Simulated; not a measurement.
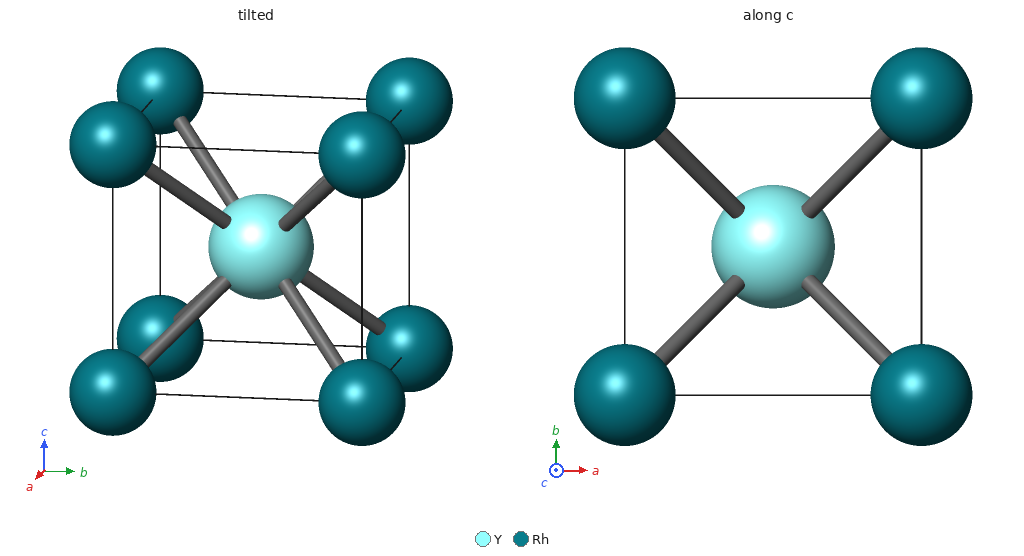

Ball-and-stick drawing of the structure, looking slightly off an axis and along the c axis. The conventional unit cell is drawn as a box.

YRh, caesium chloride (CsCl, B2) type, space group Pm-3m (No. 221), a = 3.434 Å, b = 3.434 Å, c = 3.434 Å, α = 90.00°, β = 90.00°, γ = 90.00°. It goes back to a structure as deposited in the Crystallography Open Database. Earlier steps of the study may have refined or changed the cell and positions. The program was used for an electronic-structure calculation on it.

This one geometry was computed with an electronic-structure code (DFT, plane waves, PAW) at four levels of theory: PBEsol, r2SCAN, PBE and PBE with spin-orbit coupling.

Which level gives the highest pressure at this volume, and what does that say about its equilibrium volume?

Highest: PBE (0.0 GPa) and PBE with spin-orbit coupling (0.0 GPa), which points to the largest equilibrium volume. Lowest, with the smallest volume: PBEsol (-4.9 GPa). Levels within 0.5 GPa of each other can't be told apart.

How does the band gap change with the level of theory?

All levels give a metal.

Collect the results in a table.

| level | cutoff (eV) | k-mesh of the run's cell | gap (eV) | pressure (GPa) |
| --- | --- | --- | --- | --- |
| PBEsol | 420 | 12×12×12 | metal | -4.9 |
| r2SCAN | 500 | 12×12×12 | metal | -1.7 |
| PBE | 420 | 12×12×12 | metal | 0.0 |
| PBE with spin-orbit coupling | 420 | 12×12×12 | metal | 0.0 |

Gaps are taken on the k-mesh or band path of each run.

Wall time of the runs with 2 atoms in the input: PBEsol single point, 18 s; PBE single point, 20 s; r2SCAN single point, 37 s; PBE single point with spin-orbit coupling, 46 s. They ran on one thread (processor not recorded). Launch command: `dft run input.yaml --threads 1 --pin off --max-ram 2560MiB --backend cpu --events-out ev --progress --plain --runs-dir out`. The times give a sense of scale, and aren't a controlled comparison. The program was a development build.
